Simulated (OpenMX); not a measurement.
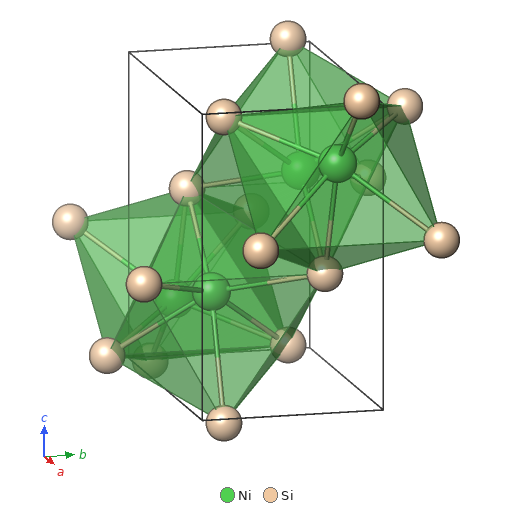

System: SiNi, space group Pnma (No. 62). The picture shows the conventional cell.

Structure:
```cif
data_structure
_symmetry_space_group_name_H-M 'P 1'
_symmetry_Int_Tables_number 1
_cell_length_a 5.1731
_cell_length_b 3.3381
_cell_length_c 5.6049
_cell_angle_alpha 90.000
_cell_angle_beta 90.000
_cell_angle_gamma 90.000
_cell_volume 96.79
loop_
_atom_site_label
_atom_site_type_symbol
_atom_site_fract_x
_atom_site_fract_y
_atom_site_fract_z
_atom_site_occupancy
Ni1 Ni 0.99221 0.75000 0.81248 1
Ni2 Ni 0.50779 0.25000 0.31248 1
Ni3 Ni 0.49221 0.75000 0.68752 1
Ni4 Ni 0.00779 0.25000 0.18752 1
Si1 Si 0.67872 0.25000 0.91750 1
Si2 Si 0.82128 0.75000 0.41750 1
Si3 Si 0.17872 0.25000 0.58250 1
Si4 Si 0.32128 0.75000 0.08250 1
```

How it was computed, with OpenMX 3.8.5: DFT in numerical atomic orbitals with pseudopotentials, collinear spins; energies at scaled volumes of the given cell, shape and fractions fixed, counted from the fit's minimum, third-order Birch-Murnaghan fit. Level: PBE, collinear spin.

- k mesh: 5×9×5
- occupations: Fermi–Dirac
- smearing width: 0.05 eV
- potentials: OpenMX 2013 PBE set
- program settings: basis quick, basis files Ni Ni6.0H-s2p2d1, basis files Si Si7.0-s2p1d1, grid cutoff 6802.85 eV, grid points 70-45-75

Describe the result: the energy against volume. The volume takes the values 11.37, 11.61, 11.86, 12.10, 12.34, 12.58, 12.82 Å³/atom.

A third-order Birch–Murnaghan fit gives V0 = 12.70 Å³/atom, B0 = 158 GPa and B′ = 4.5. The energy falls from 84.44 meV/atom at volume 11.37 Å³/atom to 0.55 meV/atom at 12.82 Å³/atom.

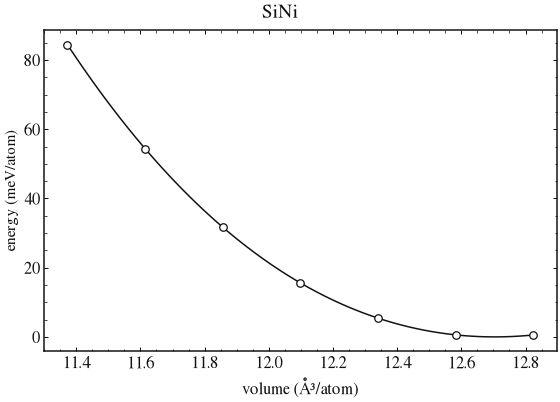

Caveats: one d function on a transition metal; the atomic fractions, and in a volume scan the shape, are frozen while scaling, which makes layered, chain and framework solids too stiff.

Timing: 7 of the runs behind this (PBE single point; inputs of 8 atoms) needed 6.9 to 8.7 min of wall time each (median 7.7 min), on one thread of Arm Neoverse V2. Launch command: `openmx SiNi.dat -nt 1 > SiNi.std`. The hosts were shared with other jobs, which can slow a run.
